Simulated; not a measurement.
**What a change does: single-point calculation on Zr$_{2}$N**

System: Zr$_{2}$N (P4₂/mnm, 12 atoms in the cell).
Method of run A: DFT, PBEsol, plane waves, PAW, Ueff = 5 eV on Zr d, no spin polarisation.

The structure derives from a Materials Project entry. Text and figures count atoms from 1; the logs count them from 0 in places.

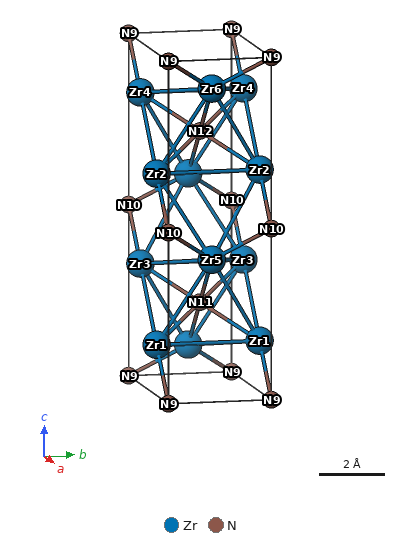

Figure 1. The structure (ball-and-stick view of the cell of the calculation, seen slightly off an axis; atoms are numbered from 1 in the order of the input).

The input, run A:
```yaml
crystal:
  lattice:
    - [0.0, -5.3700488016, 0.0]
    - [0.0, 0.0, -3.2726229804]
    - [10.7400976033, 0.0, 0.0]
  atoms:
    - { symbol: Zr, position: [0.7037476674, 0.0, 0.1481261663] }
    - { symbol: Zr, position: [0.7037476674, 0.0, 0.6481261663] }
    - { symbol: Zr, position: [0.2962523326, 0.0, 0.3518738337] }
    - { symbol: Zr, position: [0.2962523326, 0.0, 0.8518738337] }
    - { symbol: Zr, position: [0.7962523326, 0.5, 0.3981261663] }
    - { symbol: Zr, position: [0.7962523326, 0.5, 0.8981261663] }
    - { symbol: Zr, position: [0.2037476674, 0.5, 0.1018738337] }
    - { symbol: Zr, position: [0.2037476674, 0.5, 0.6018738337] }
    - { symbol: "N", position: [1.0, 0.0, 0.0] }
    - { symbol: "N", position: [1.0, 0.0, 0.5] }
    - { symbol: "N", position: [0.5, 0.5, 0.25] }
    - { symbol: "N", position: [0.5, 0.5, 0.75] }
basis:
  ecutwfc: 420
kpoints:
  mp_grid: { grid: [9, 14, 5] }
hamiltonian:
  xc: pbesol
  hubbard: { sites: [{ species: Zr, l: d, u_eff: 5.0 }], double_counting: fll }
scf:
  occupations: { method: gaussian, width: 0.15 }
output:
  forces: true
  eigenvalues: true
  stress: true
```

Launched with:
```bash
dft run input.yaml --threads 2 --pin off --max-ram 5120MiB --backend cpu --events-out ev --progress --plain --runs-dir out
```

Hardware: 2 threads of Arm Neoverse V1, 24 GiB of memory available, shared host.

Output, shortened to warnings, some set-up lines, iterations and results (run A):
```
Basis set: ecut = 420 eV, 3713 PW (Γ), exchange–correlation on 72×48×144 points (8 copies of the dense FFT grid, shifted against one another)
Symmetry: 16 space group operations
k-points: 120 of 630
Initial density: superposition of atomic densities (chi_scale 0.1, normalization cell, long waves of neutral atoms under a Hubbard term (reshape's long-wave potential 0.00 eV rms, cloud 2.46 Å wide))
[...]
SCF iter   1: F=—  HF=-34516.705238 eV  |F-HF|=—  |Δ(HF+E_count)|=         —  Δρ=3.66e-2  dr2=3.31e0  ethr=2.84e-3  ⟨swp⟩=1.0  Hψ=43328  notcnv=0
SCF iter   2: F=—  HF=-34517.182071 eV  |F-HF|=—  |Δ(HF+E_count)|=   4.77e-1  Δρ=2.23e-2  dr2=7.30e-1  ethr=2.84e-3  ⟨swp⟩=2.5  Hψ=13290  notcnv=0  defer=1
SCF iter   3: F=—  HF=-34517.568022 eV  |F-HF|=—  |Δ(HF+E_count)|=   3.86e-1  Δρ=6.36e-3  dr2=9.03e-2  ethr=6.29e-4  ⟨swp⟩=2.0  Hψ=13162  notcnv=0  defer=599
SCF iter   4: F=—  HF=-34517.581445 eV  |F-HF|=—  |Δ(HF+E_count)|=   1.34e-2  Δρ=1.76e-3  dr2=8.45e-3  ethr=7.78e-5  ⟨swp⟩=2.0  Hψ=10932  notcnv=0  defer=599
SCF iter   5: F=—  HF=-34517.581144 eV  |F-HF|=—  |Δ(HF+E_count)|=   3.00e-4  Δρ=3.89e-4  dr2=2.04e-4  ethr=7.29e-6  ⟨swp⟩=2.0  Hψ=10240  notcnv=0  defer=602
SCF iter   6: F=—  HF=-34517.581278 eV  |F-HF|=—  |Δ(HF+E_count)|=   1.33e-4  Δρ=1.00e-4  dr2=2.16e-5  ethr=1.76e-7  ⟨swp⟩=2.5  Hψ=13385  notcnv=0  defer=602
SCF iter   7: F=—  HF=-34517.581276 eV  |F-HF|=—  |Δ(HF+E_count)|=   1.29e-6  Δρ=2.81e-5  dr2=2.07e-6  ethr=1.86e-8  ⟨swp⟩=2.0  Hψ=11067  notcnv=0  defer=606
SCF iter   8: F=-34517.581276 eV  HF=-34517.581276 eV  |F-HF|=1.58e-8  |Δ(HF+E_count)|=   1.57e-7  Δρ=8.03e-6  dr2=9.47e-8  ethr=8.62e-11  ⟨swp⟩=9.8  Hψ=41587  notcnv=0
SCF 1 converged in 8 iterations: F = -34517.581276 eV  dr2 = 9.47e-8
SCF converged after 8 iterations
Free energy (F): -34517.581276 eV
Harris-Foulkes:  -34517.581276 eV  (|F-HF|=1.58e-8)
Internal energy: -34517.515504 eV  (E = F + TS)
E sigma→0 (E₀):  -34517.548390 eV
Entropy (-TS):   -0.065772 eV (-5.481 meV/atom)
Fermi energy:    16.064640 eV
--- Per-component energies (eV) ---
  E_band       = -514.726514
  E_kinetic    = 3206.480610
  E_local      = -5378.139765  (includes V_loc(G=0)·N_el)
  E_nonlocal   = 821.362480
  E_hartree    = 1689.142462
  E_xc         = -1533.912252
  E_vxc        = -1842.713339  (∫ρ·V_xc dr)
  E_hubbard    = 41.410381  (on-site DFT+U / exact-exchange correction)
  E_vhub       = 24.076343  (the Hubbard potential's part of the band-sum identity)
  E_paw        = -23686.553645  (= ΣΔE_a)
  E_vpaw       = -724.078067  (= ΣTr[D̂ρ^β])
  E_aug_tail   = 0.000544  (compensation charges beyond the density's cutoff)
  E_ewald      = -9678.744478
  E_core_change = 1.438159  (= ΣΔE_core)
  E_smearing   = -0.065772  (= −TS)
  E_closure    = 0.000000  (closes the sum)
  Σ components = -34517.581276   (vs F -34517.581276, Δ=0.00e0)
--- Forces (eV/Å), atoms counted from 1 ---
  atom   1  Zr    -0.01919407    -0.01983747     0.00000000
  atom   2  Zr    -0.01919407    -0.01983747     0.00000000
  atom   3  Zr     0.01919407     0.01983747    -0.00000000
  atom   4  Zr     0.01919407     0.01983747    -0.00000000
  atom   5  Zr    -0.01919407     0.01983747     0.00000000
  atom   6  Zr    -0.01919407     0.01983747     0.00000000
  atom   7  Zr     0.01919407    -0.01983747    -0.00000000
  atom   8  Zr     0.01919407    -0.01983747     0.00000000
  atom   9  N      0.00000000    -0.00000000     0.00000000
  atom  10  N      0.00000000    -0.00000000     0.00000000
  atom  11  N      0.00000000     0.00000000     0.00000000
  atom  12  N      0.00000000     0.00000000     0.00000000
  max |Σ_I F_I| component: 1.73e-17 eV/Å
--- Stress (GPa, compression-positive) ---
        6.122822       0.000000       0.000000
        0.000000       6.133451      -0.000000
        0.000000       0.000000       5.566435
  P = ⅓ Tr σ = 5.9409 GPa (59.409 kbar)
Occupation matrices written to [file]
```

For run B the input was changed thus:
```diff
-  hubbard: { sites: [{ species: Zr, l: d, u_eff: 5.0 }], double_counting: fll }
+  write_density: true
+  write_potential: true
+  elf: true
+  volumetric_format: npy
```

How does run B compare with run A?

The total energies belong to different models, so their difference says nothing on which is more stable or more accurate. The pressure goes from 5.94 to −0.05 GPa. The SCF takes 7 iterations against 8. The two runs start from different initial densities, which also moves the count.

Output, shortened to warnings, some set-up lines, iterations and results (run B):
```
Basis set: ecut = 420 eV, 3713 PW (Γ), exchange–correlation on 72×48×144 points (8 copies of the dense FFT grid, shifted against one another)
Symmetry: 16 space group operations
k-points: 120 of 630
Initial density: superposition of atomic densities (neutral atoms: chi_scale 0, normalization atom), corrected by the library's trained network
[...]
SCF iter   1: F=—  HF=-34559.583740 eV  |F-HF|=—  |Δ(HF+E_count)|=         —  Δρ=6.70e-3  dr2=5.14e-2  ethr=1.77e-3  ⟨swp⟩=5.5  Hψ=32452  notcnv=0
SCF iter   2: F=—  HF=-34559.576000 eV  |F-HF|=—  |Δ(HF+E_count)|=   7.74e-3  Δρ=4.07e-3  dr2=1.97e-2  ethr=4.43e-5  ⟨swp⟩=1.2  Hψ=9815  notcnv=0
SCF iter   3: F=—  HF=-34559.572847 eV  |F-HF|=—  |Δ(HF+E_count)|=   3.15e-3  Δρ=8.40e-4  dr2=1.31e-3  ethr=1.70e-5  ⟨swp⟩=3.0  Hψ=14445  notcnv=0
SCF iter   4: F=—  HF=-34559.572592 eV  |F-HF|=—  |Δ(HF+E_count)|=   2.55e-4  Δρ=2.77e-4  dr2=1.55e-4  ethr=1.13e-6  ⟨swp⟩=2.0  Hψ=10559  notcnv=0
SCF iter   5: F=—  HF=-34559.572564 eV  |F-HF|=—  |Δ(HF+E_count)|=   2.79e-5  Δρ=6.96e-5  dr2=1.20e-5  ethr=1.33e-7  ⟨swp⟩=2.0  Hψ=8879  notcnv=0
SCF iter   6: F=—  HF=-34559.572441 eV  |F-HF|=—  |Δ(HF+E_count)|=   1.23e-4  Δρ=1.42e-5  dr2=5.25e-7  ethr=1.03e-8  ⟨swp⟩=2.0  Hψ=10414  notcnv=0
SCF iter   7: F=-34559.572441 eV  HF=-34559.572441 eV  |F-HF|=1.29e-8  |Δ(HF+E_count)|=   1.47e-7  Δρ=2.69e-6  dr2=2.18e-8  ethr=8.62e-11  ⟨swp⟩=13.3  Hψ=53712  notcnv=0
SCF 1 converged in 7 iterations: F = -34559.572441 eV  dr2 = 2.18e-8
SCF converged after 7 iterations
Free energy (F): -34559.572441 eV
Harris-Foulkes:  -34559.572441 eV  (|F-HF|=1.29e-8)
Internal energy: -34559.507863 eV  (E = F + TS)
E sigma→0 (E₀):  -34559.540152 eV
Entropy (-TS):   -0.064578 eV (-5.381 meV/atom)
Fermi energy:    15.243785 eV
--- Per-component energies (eV) ---
  E_band       = -533.301348
  E_kinetic    = 3205.010787
  E_local      = -5388.273576  (includes V_loc(G=0)·N_el)
  E_nonlocal   = 826.389075
  E_hartree    = 1695.151669
  E_xc         = -1532.426599
  E_vxc        = -1840.982338  (∫ρ·V_xc dr)
  E_paw        = -23688.053441  (= ΣΔE_a)
  E_vpaw       = -725.752386  (= ΣTr[D̂ρ^β])
  E_aug_tail   = 0.000541  (compensation charges beyond the density's cutoff)
  E_ewald      = -9678.744478
  E_core_change = 1.438159  (= ΣΔE_core)
  E_smearing   = -0.064578  (= −TS)
  E_closure    = 0.000000  (closes the sum)
  Σ components = -34559.572441   (vs F -34559.572441, Δ=0.00e0)
--- Forces (eV/Å), atoms counted from 1 ---
  atom   1  Zr    -0.00952638    -0.00842699     0.00000000
  atom   2  Zr    -0.00952638    -0.00842699    -0.00000000
  atom   3  Zr     0.00952638     0.00842699     0.00000000
  atom   4  Zr     0.00952638     0.00842699     0.00000000
  atom   5  Zr    -0.00952638     0.00842699     0.00000000
  atom   6  Zr    -0.00952638     0.00842699     0.00000000
  atom   7  Zr     0.00952638    -0.00842699     0.00000000
  atom   8  Zr     0.00952638    -0.00842699     0.00000000
  atom   9  N     -0.00000000     0.00000000    -0.00000000
  atom  10  N     -0.00000000     0.00000000    -0.00000000
  atom  11  N      0.00000000     0.00000000     0.00000000
  atom  12  N      0.00000000     0.00000000     0.00000000
  max |Σ_I F_I| component: 5.20e-18 eV/Å
--- Stress (GPa, compression-positive) ---
       -0.125810       0.000000       0.000000
        0.000000      -0.115790       0.000000
        0.000000       0.000000       0.083299
  P = ⅓ Tr σ = -0.0528 GPa (-0.528 kbar)
```

The two runs side by side:

```tsv
quantity	run A	run B
outcome	converged	converged
free energy per atom (eV)	−2876.4651	−2879.9644
energy per atom, smearing taken to zero (eV)	−2876.4624	−2879.9617
gap on the mesh (eV)	0.00	0.00
pressure (GPa)	5.94	−0.05
largest force (eV/Å)	0.028	0.013
SCF iterations	8	7
irreducible k-points	120	120
plane waves at Γ	3713	3713
wall time (shared host)	80 s	65 s
```

For run A: The cell is under a pressure of 5.9 GPa at this level, so it is not at its volume of zero pressure.
